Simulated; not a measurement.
```
Cr Ga P
1.0
    -5.50512    5.50512   -5.50512
     5.50512   -5.50512   -5.50512
    -5.50512   -5.50512    5.50512
Cr Ga P
1 15 16
Direct
  0.00000 0.25000 0.75000
  0.74787 0.25000 0.99783
  0.50000 0.25000 0.25000
  0.24783 0.99787 0.75000
  0.24783 0.25000 0.49787
  0.00000 0.99787 0.99783
  0.75217 0.00217 0.25004
  0.50000 0.75000 0.75000
  0.50004 0.00217 0.50217
  0.25213 0.74996 0.00213
  0.00000 0.75000 0.25000
  0.74787 0.49783 0.75000
  0.75217 0.75004 0.50217
  0.49996 0.50213 0.00213
  0.25213 0.50213 0.24996
  0.00000 0.49783 0.49787
  0.00000 0.49232 0.75000
  0.74896 0.49983 0.99983
  0.50087 0.50104 0.25087
  0.24232 0.25000 0.75000
  0.24983 0.49983 0.49896
  0.00000 0.25000 0.99232
  0.75017 0.25000 0.24913
  0.49913 0.00017 0.75000
  0.49913 0.25000 0.50017
  0.24983 0.99896 0.99983
  0.00000 0.00017 0.24913
  0.75017 0.74913 0.75000
  0.75768 0.00768 0.50768
  0.50087 0.75087 0.00104
  0.25104 0.75087 0.25087
  0.00000 0.74913 0.50017
```

Spin-polarised.

Theory: DFT PBE, scalar-relativistic, plane waves, PAW.

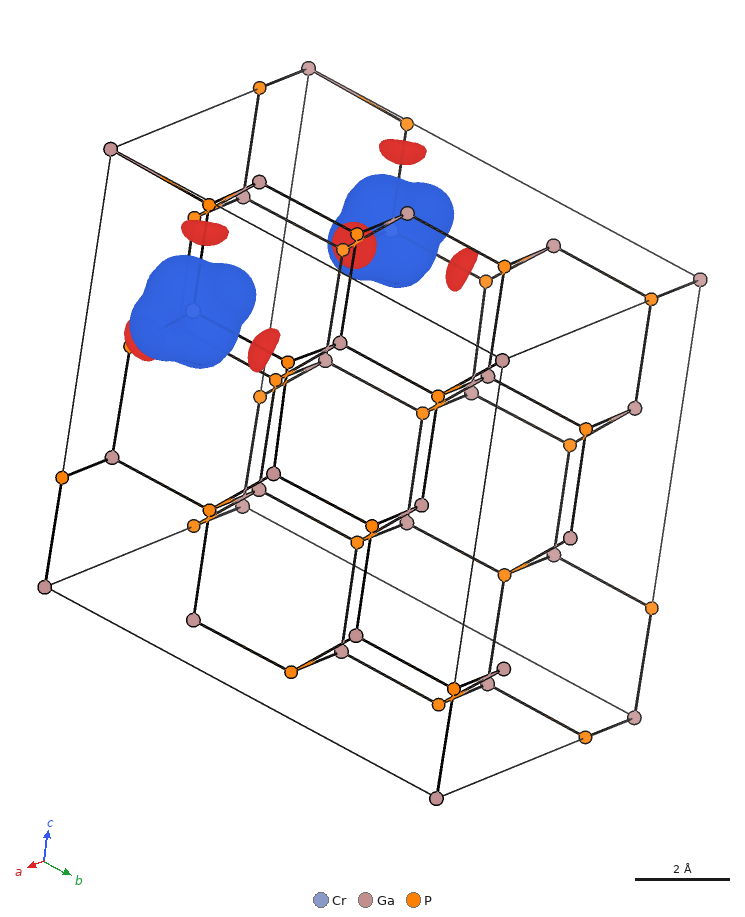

CrGa15P16 (cell charge +1, with a compensating background) (cell with a defect). Isosurfaces of the spin density (up minus down) at +0.03 (blue) and −0.03 e/Å³ (red), seen at an oblique angle. Sticks mark near contacts.

The density is the valence pseudo-density of a PAW calculation; it isn't the true density close to the nuclei.

> Describe the spin distribution.

The spin density sits on Cr: +1.9 μB in one cell of 32 atoms, with smaller moments on other sites: P (up to −0.05 μB): a single local moment. The cell of the calculation (32 atoms) carries 2.0 μB of net spin moment.

Cost: a run of the PBE relaxation behind this (32 atoms in its input) took 2.3 min (wall time) on 4 threads of Arm Neoverse V1, with a peak memory of 2.4 GiB. The command was `dft run input.yaml --threads 4 --pin off --max-ram 6144MiB --backend cpu --events-out ev --progress --plain --runs-dir out`. The host was shared with other jobs. The program was a development build.
